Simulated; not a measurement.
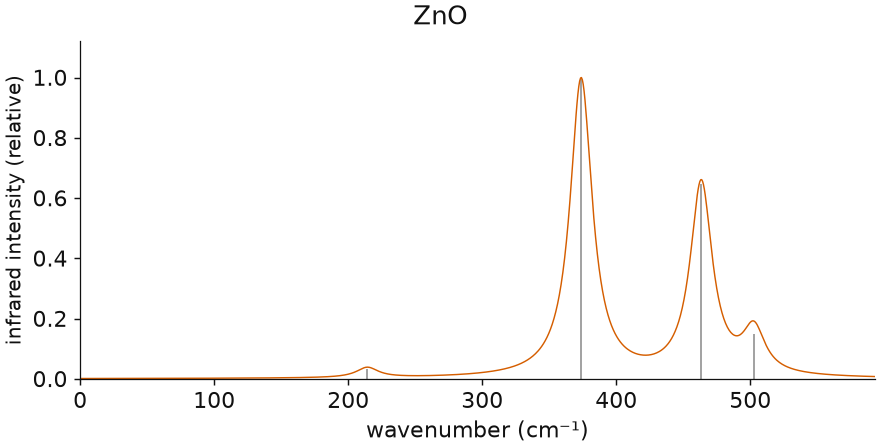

The plot gives the computed infrared spectrum of the zone-centre phonons for ZnO, space group P4_2/mnm (No. 136). Lines are broadened by Lorentzians of 20 cm⁻¹ full width; the spectrum is scaled to its strongest line. These are zero-field (TO) frequencies; inactive modes don't show.

The given structure:
```
CELL_PARAMETERS angstrom
5.43988 0.00000 0.00000
0.00000 5.43988 0.00000
0.00000 0.00000 3.20357
ATOMIC_POSITIONS crystal
Zn 0.18218 0.18218 0.50000
Zn 0.81782 0.81782 0.50000
Zn 0.68218 0.31782 0.00000
Zn 0.31782 0.68218 0.00000
O 0.81789 0.18211 0.50000
O 0.18211 0.81789 0.50000
O 0.68211 0.68211 0.00000
O 0.31789 0.31789 0.00000
```

How it was computed, with an electronic-structure code: infrared-active and silent optical phonons at the zone centre of an insulator with atoms at rest in the given cell, intensity summed over the level, zero macroscopic field, imaginary frequencies are negative; PAW. Level: LDA, no spin polarisation.

```json
{"setting": "wave cutoff", "value": "420 eV"}
{"setting": "k mesh", "value": "6×6×8"}
{"setting": "occupations", "value": "fixed"}
{"setting": "pressure", "value": "0 GPa"}
```

This calculation gives: strongest infrared line 373.8 cm⁻¹ and highest clear line 502.7 cm⁻¹.

Now the level changes from LDA to PBEsol, and the cell is that level's own (12.32 against 11.85 Å³/atom). What happens?

The strongest infrared line falls from 373.8 to 356.2 cm⁻¹ (−4.7 %) and the highest clear line falls from 502.7 to 482.4 cm⁻¹ (−4.0 %).

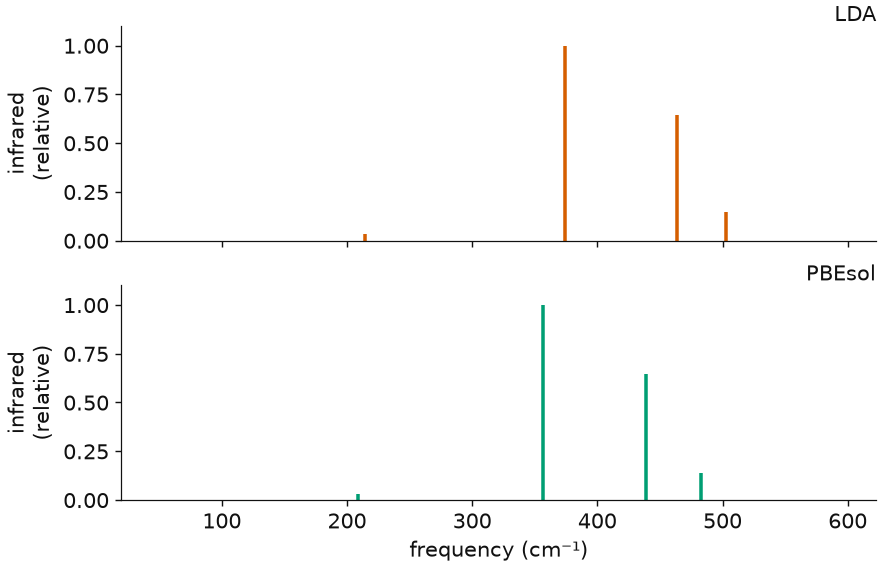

The two results together.

For both, limits of the calculation: response not fully shown to be converged on the k mesh.

Wall time of the runs: PBEsol phonon run, 10 min; LDA phonon run, 11 min. They ran on 2 threads of Intel Xeon at 2.5 GHz (Skylake/Cascade Lake). Launch command: `dft run input.yaml --threads 2 --pin off --max-ram 7168MiB --backend cpu --events-out ev --progress --plain --runs-dir out`. Each time covers all that its run computed. The hosts were shared, and the program was a development build.
